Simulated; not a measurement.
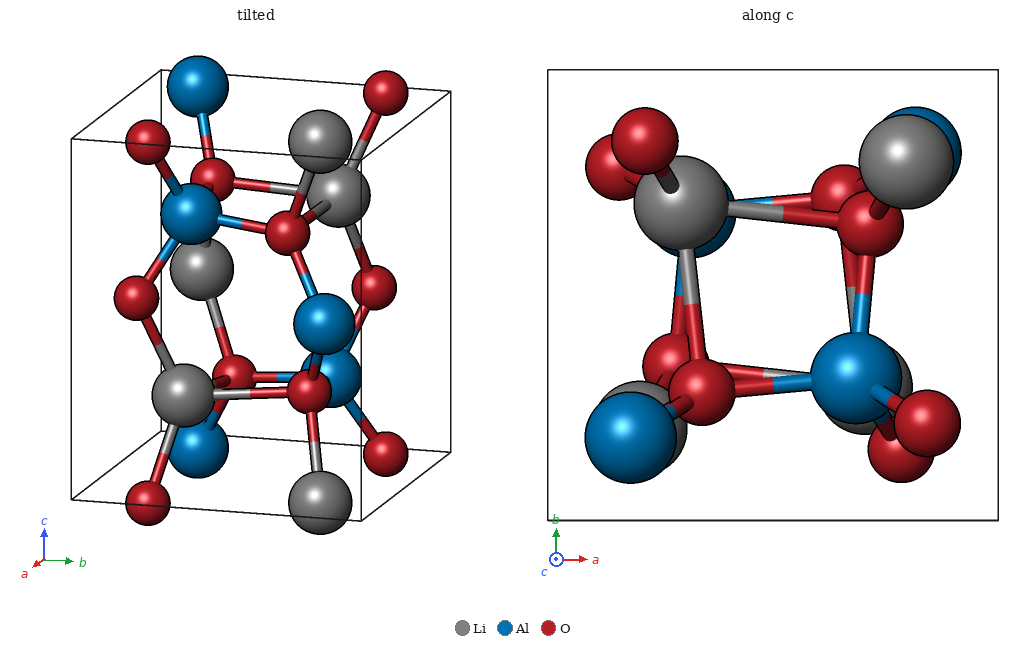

The figure gives a ball-and-stick picture of the atoms, viewed slightly off an axis and along the c axis. Lines trace the edges of the conventional unit cell. Cell: a = 5.20 Å, b = 5.20 Å, c = 6.37 Å, α = 90.00°, β = 90.00°, γ = 90.00°.

Shown is a measured structure from the Crystallography Open Database, scaled to 98.7 % of the listed volume, as it stood before any relaxation. It was run through an electronic-structure code as a DFT input.

What is this?

Answer. The formula is LiAlO2. Its lattice is primitive tetragonal, its space group P4_12_12 (No. 92). In the cell are 4 Li, 4 Al, 8 O, which makes 4 formula units. Each Li has four O at about 1.9 to 2.2 Å. About every Al there are four O in a tetrahedral arrangement at about 1.7 to 1.8 Å. Around each O lie two Li and two Al in a distorted tetrahedral arrangement (about 1.9 to 2.2 Å to Li, 1.7 to 1.8 Å to Al). The bonds build a three-dimensional framework.

Results below were computed with an electronic-structure code, DFT, PAW plane waves, PBEsol; the settings were plane-wave cutoff 420 eV, a 5×5×4 sampling of the Brillouin zone, Fermi-Dirac smearing of 0.1 eV, no spin polarisation.

Does it come out as a metal, or with a gap?

Answer. An insulator at this level, with a gap of 4.45 eV on the k-mesh.

What does a Bader analysis give?

Answer. Li +0.89 e; Al +2.51 e; O -1.70 e.

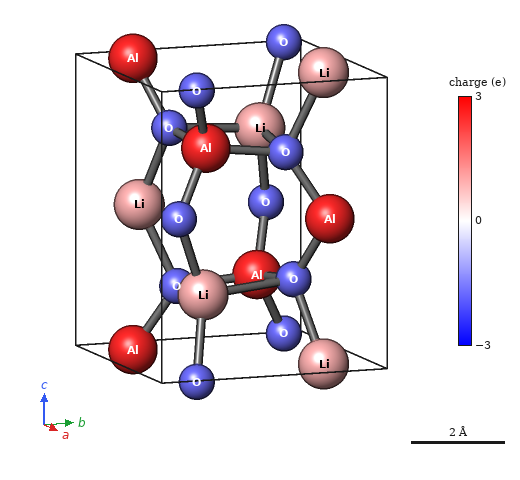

The atoms coloured by those charges. The run's cell of 16 atoms is drawn.

Does the calculation find this structure at rest?

Answer. No. The largest force is 1.15 eV/Å, on Al. The pressure is 0.0 GPa, close to zero. The stress isn't hydrostatic: its largest component is 3.6 GPa in size.

Time and hardware: the run behind this (16 atoms in its input) took 5.5 min (wall time) on one thread (processor not recorded). The program was a development build.
